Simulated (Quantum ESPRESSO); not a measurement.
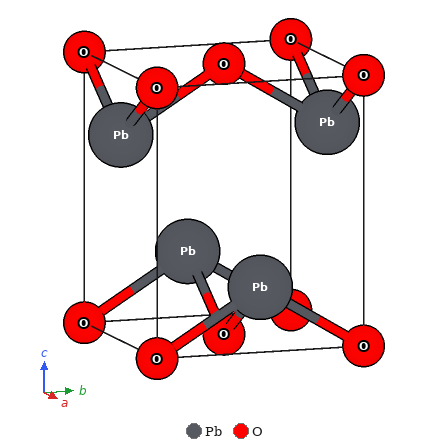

System: PbO, space group P4/nmm (No. 129). The picture shows the conventional cell.

The given structure:
```
CELL_PARAMETERS angstrom
3.99000 0.00000 0.00000
0.00000 3.99000 0.00000
0.00000 0.00000 5.01000
ATOMIC_POSITIONS crystal
Pb 0.50000 0.00000 0.76000
Pb 0.00000 0.50000 0.24000
O 0.50000 0.50000 0.00000
O 0.00000 0.00000 0.00000
```

How it was computed, with Quantum ESPRESSO 7.5: plane-wave DFT, no spin polarisation; energies at scaled volumes of the given cell, shape and fractions fixed, counted from the fit's minimum, third-order Birch-Murnaghan fit. Level: PBE.

k mesh 7×7×6; occupations Fermi–Dirac; smearing width 0.05 eV; potentials SSSP 1.3 efficiency PBE; wave cutoff 748.3 eV; density cutoff 5987 eV.

Predict the energy and pressure against volume. The volume takes the values 18.74, 19.14, 19.54, 19.94, 20.34, 20.74, 21.14 Å³/atom.

A third-order Birch–Murnaghan fit gives V0 = 20.83 Å³/atom, B0 = 73.7 GPa and B′ = 4.5. The energy is 58.39 meV/atom at volume 18.74 Å³/atom and 1.02 meV/atom at 21.14 Å³/atom; the lowest computed point is at volume 20.74 Å³/atom (0.10 meV/atom), in a single well. The pressure falls from 9.66 GPa at volume 18.74 Å³/atom to −1.25 GPa at 21.14 Å³/atom, and changes sign near 20.77 Å³/atom.

```json
{"volume (Å³/atom)": "18.74", "energy (meV/atom)": "58.39", "pressure (GPa)": "9.66"}
{"volume (Å³/atom)": "19.14", "energy (meV/atom)": "36.73", "pressure (GPa)": "7.32"}
{"volume (Å³/atom)": "19.54", "energy (meV/atom)": "20.61", "pressure (GPa)": "5.22"}
{"volume (Å³/atom)": "19.94", "energy (meV/atom)": "9.46", "pressure (GPa)": "3.33"}
{"volume (Å³/atom)": "20.34", "energy (meV/atom)": "2.77", "pressure (GPa)": "1.64"}
{"volume (Å³/atom)": "20.74", "energy (meV/atom)": "0.10", "pressure (GPa)": "0.12"}
{"volume (Å³/atom)": "21.14", "energy (meV/atom)": "1.02", "pressure (GPa)": "-1.25"}
```

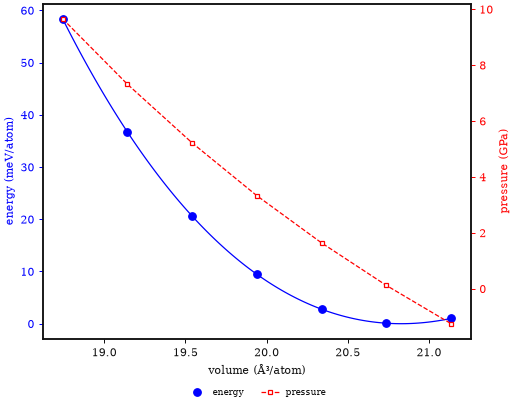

Limits of the calculation: spin-orbit coupling left out, heavy elements; the atomic fractions, and in a volume scan the shape, are frozen while scaling, which makes layered, chain and framework solids too stiff.

The PBE equation of state behind this (4 atoms in its input) took 10 min of wall time on one thread of Arm Neoverse V2. The command was `OMP_NUM_THREADS=1 pw.x -in pw.in > pw.out`. The host was shared with other jobs.
